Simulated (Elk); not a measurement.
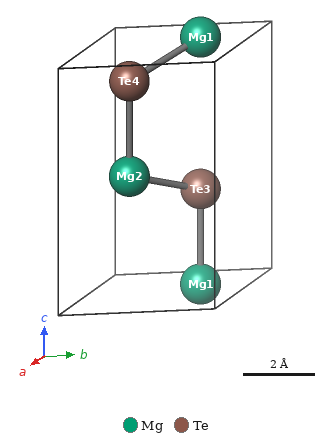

Figure 1. The structure as given in the input (ball-and-stick view of the cell of the calculation, seen slightly off an axis; atoms are numbered from 1 in the order of the input). Near neighbours in the crystal (not all of them lie inside the picture): Mg has 4 Te at 2.74 to 2.82 Å; Te has 4 Mg at 2.74 to 2.82 Å.

**Single-point calculation, with input and output: MgTe**

The run: single-point calculation of MgTe (P6₃mc, 4 atoms in the cell). Method and program: DFT, TB-mBJ exchange potential with LDA correlation, all-electron APW+lo, Dirac cores, scalar-relativistic bands; ground state, no spin polarisation (Elk 11.2.3 (patched build)).

The structure derives from an entry of the Crystallography Open Database. It belongs to a series of runs on one base structure; here: TB-mBJ in place of LDA.

## Standard output
```
┌─────────────────────────────────┐
│ Elk code version 11.2.3 started │
└─────────────────────────────────┘

Info(readinput): the functional depends on the density's gradient
 twice the muffin-tin radial points are taken where nrmtscf is not given

┌──────────────────┐
│ Current task : 0 │
└──────────────────┘

Info(findsymcrys): atomic basis shift (lattice) :
  0.6666666667      0.3333333333       0.000000000
See GEOMETRY.OUT for new atomic positions

Warning(gndstate): core states of species 2 leak from the muffin-tin :   0.4361611597E-03

┌──────────────────┐
│ Elk code stopped │
└──────────────────┘
```

## INFO.OUT (set-up, first and last loops)
```
┌─────────────────────────┐
│ Elk code version 11.2.3 │
└─────────────────────────┘

All units are atomic (Hartree, Bohr, etc.)

┌─────────────────────────────────────────────────┐
│ Ground-state run starting from atomic densities │
└─────────────────────────────────────────────────┘

Lattice vectors :
   8.541562083       0.000000000       0.000000000
  -4.270781042       7.397209752       0.000000000
   0.000000000       0.000000000       13.85169249

Reciprocal lattice vectors :
  0.7356014328      0.4246996853      -0.000000000
   0.000000000      0.8493993705       0.000000000
   0.000000000      -0.000000000      0.4536041578

Unit cell volume      :    875.2015479
Brillouin zone volume :   0.2834206750

Muffin-tin inner radius fraction :   0.1000000000E-01

Nuclei treated as point charges

Species : 1 (Mg)
 parameters loaded from : Mg.in
 name : magnesium
 nuclear charge    :   -12.00000000
 electronic charge :    12.00000000
 atomic mass :    44305.30466
 muffin-tin radius :    2.190000000
 number of radial points in muffin-tin :    597
 inner part over the whole radius :   0.9117384578E-02
 number on inner part of muffin-tin    :    417
 approximate nuclear radius :   0.5710277704E-04
 number of mesh points to nuclear radius :    193
 atomic positions (lattice), magnetic fields (Cartesian) :
  1 :   0.00000000  0.00000000  0.00000000    0.00000000  0.00000000  0.00000000
  2 :   0.33333333  0.66666667  0.50000000    0.00000000  0.00000000  0.00000000

Species : 2 (Te)
 parameters loaded from : Te.in
 name : tellurium
 nuclear charge    :   -52.00000000
 electronic charge :    52.00000000
 atomic mass :    232600.5708
 muffin-tin radius :    2.580000000
 number of radial points in muffin-tin :    897
 inner part over the whole radius :   0.9784935426E-02
 number on inner part of muffin-tin    :    645
 approximate nuclear radius :   0.8944870508E-04
 number of mesh points to nuclear radius :    338
 atomic positions (lattice), magnetic fields (Cartesian) :
  1 :   0.00000000  0.00000000  0.38500000    0.00000000  0.00000000  0.00000000
  2 :   0.33333333  0.66666667  0.88500000    0.00000000  0.00000000  0.00000000

Total number of atoms per unit cell :    4
Total muffin-tin volume :    231.8660500
 ratio of muffin-tin to unit cell volume :   0.2649287477

Spin treatment :
 spin-unpolarised

Number of Bravais lattice symmetries :   24
Number of crystal symmetries         :   12
Crystal has no inversion symmetry
Complex Hermitian eigensolver will be used

k-point grid :      6     6     4
k-point offset :    0.000000000       0.000000000       0.000000000
k-point set is reduced with full crystal symmetry group
Total number of k-points :       28

Muffin-tin radius times maximum |G+k| :    7.500000000
 using average radius
Maximum |G+k| for APW functions       :    3.144654088
Maximum (1/2)|G+k|²                   :    4.944424667
Maximum |G| for potential and density :    14.00000000
Constant for pseudocharge density :    9
 order of it for each species :   16  16
 order of it for pair densities of each species (exact exchange by exxq0 0: 17) :    9  13
Radial integration step length :    4

G-vector grid sizes :     40    40    63
Number of G-vectors :    40447

Maximum angular momentum used for
 APW functions            :    9
 outer part of muffin-tin :    7
 inner part of muffin-tin :    2

Total nuclear charge    :   -128.0000000
Total core charge       :    76.00000000
Total valence charge    :    52.00000000
Total excess charge     :    0.000000000
Total electronic charge :    128.0000000

Effective Wigner radius, rₛ :    1.177433802

Number of empty states         :     20
Total number of valence states :     47
Total number of core states    :     76

Third-order local-orbitals added for an l without core states : T
Total number of local-orbitals :     72

Using Libxc version 7.0.0
Exchange-correlation functional :    100   208    12
 mgga_x_tb09; lda_c_pw
 gradient requirement :    6
 meta-GGA
 potential-only functional

Smearing type :    3
 Fermi-Dirac
Smearing width :   0.1000000000E-02
Effective electronic temperature (K) :    315.7750248

Mixing type :    1
 Adaptive linear mixing

Kohn-Sham potential initialised from atomic data

┌──────────────────────────────┐
│ Self-consistent loop started │
└──────────────────────────────┘

┌─────────────────┐
│ Loop number : 1 │
└─────────────────┘

Energies :
 Fermi                       :    -0.44495691622887
 sum of occupied eigenvalues :     -8883.8384620642
 electron kinetic            :      14994.316107816
 core electron kinetic       :      14438.416090398
 Coulomb                     :     -28786.411644919
 Coulomb potential           :     -22863.094908718
 nuclear-nuclear             :     -1165.5082919341
 electron-nuclear            :     -32393.129990756
 Hartree                     :      4772.2266377707
 Madelung                    :     -17354.864190560
 xc potential                :     -1015.0596611623
 exchange                    :      0.0000000000000
 correlation                 :      0.0000000000000
 electron entropic           :    -0.22189570297450E-11
 total energy                :     -13792.095537103

Charges :
 core                        :    76.00000000
 valence                     :    52.00000000
 interstitial                :    3.155145679
 muffin-tins (core leakage)
  species : 1 (Mg)
   atom 1                    :    10.23576149     ( -0.3402500548E-06)
   atom 2                    :    10.23576149     ( -0.3402500548E-06)
  species : 2 (Te)
   atom 1                    :    52.18666567     (  0.1262476766E-03)
   atom 2                    :    52.18666567     (  0.1262476766E-03)
 total in muffin-tins        :    124.8448543
 total calculated charge     :    127.9997881
 total charge                :    128.0000000
 error                       :   0.2119212056E-03

Tran-Blaha '09 constant c :    1.382139927

[... loops left out ...]

┌──────────────────┐
│ Loop number : 23 │
└──────────────────┘

Energies :
 Fermi                       :     0.10105120262440
 sum of occupied eigenvalues :     -8493.5020523460
 electron kinetic            :      14788.017713863
 core electron kinetic       :      14324.930444607
 Coulomb                     :     -28396.890444916
 Coulomb potential           :     -22758.259123252
 nuclear-nuclear             :     -1165.5082919341
 electron-nuclear            :     -31720.330348393
 Hartree                     :      4488.9481954110
 Madelung                    :     -17017.760883290
 xc potential                :     -523.26064295694
 exchange                    :      0.0000000000000
 correlation                 :      0.0000000000000
 electron entropic           :    -0.20124100075070E-11
 total energy                :     -13608.872731053

Charges :
 core                        :    76.00000000
 valence                     :    52.00000000
 interstitial                :    6.873665461
 muffin-tins (core leakage)
  species : 1 (Mg)
   atom 1                    :    10.41168945     ( -0.3402500552E-06)
   atom 2                    :    10.41168945     ( -0.3402500552E-06)
  species : 2 (Te)
   atom 1                    :    50.15147782     (  0.4361611597E-03)
   atom 2                    :    50.15147782     (  0.4361611597E-03)
 total in muffin-tins        :    121.1263345
 total calculated charge     :    127.9990964
 total charge                :    128.0000000
 error                       :   0.9036170569E-03

Tran-Blaha '09 constant c :    1.197274008

┌──────────────────────────────┐
│ Self-consistent loop stopped │
└──────────────────────────────┘

Warning : core states of species 2 leak from the muffin-tin :   0.4361611597E-03

Wrote STATE.OUT
```

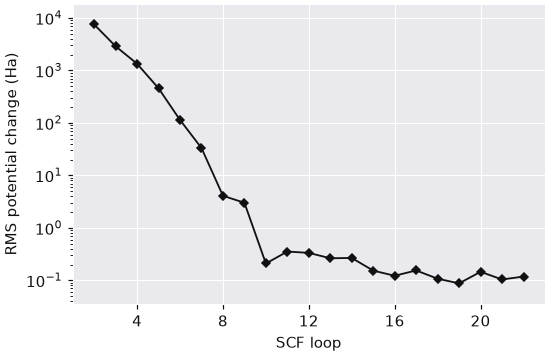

Figure 2. Convergence of the self-consistent field: RMS potential change against the SCF loop. The residual lingers near 0.15 from about step 12 to 22 before it falls again.

This output came from the following input.

## The input (elk.in)
```
tasks
  0

xctype
  100 208 12

rgkmax
  7.5

gmaxvr
  14.0

lmaxapw
  9

lmaxo
  7

lmaxi
  2

nrmtscf
  1.5

lradstp
  4

nempty
  5

epspot
  0.6

epsengy
  1e-07

maxscl
  120

swidth
  0.001

mixtype
  1

beta0
  0.15

sppath
  './'

avec
  8.54156208331 0.00000000000 0.00000000000
  -4.27078104165 7.39720975214 0.00000000000
  0.00000000000 0.00000000000 13.85169249351

atoms
  2
  'Mg.in'
  2
  0.333333333333 0.666666666667 0.000000000000   0.000 0.000 0.000
  0.666666666667 0.333333333333 0.500000000000   0.000 0.000 0.000
  'Te.in'
  2
  0.333333333333 0.666666666667 0.385000000000   0.000 0.000 0.000
  0.666666666667 0.333333333333 0.885000000000   0.000 0.000 0.000

ngridk
  6 6 4
```

Launched with:
```bash
OMP_NUM_THREADS=2 elk
```

## Key numbers

| quantity | value |
| --- | --- |
| outcome | converged |
| space group (tolerance 0.01 Å) | P6₃mc (186) |
| energy without exchange and correlation | −13608.872731 hartree |
| Fermi energy | 0.101051 hartree |
| gap on the k-point mesh | 3.66 eV |
| hardware | 2 threads of Intel Xeon (Granite Rapids), 32 GiB of memory available, shared host |
| wall time | 60 s (CPU time 1.9 min) |
| peak memory | 0.15 GiB |

The program warns: core states of species 2 leak from the muffin-tin.
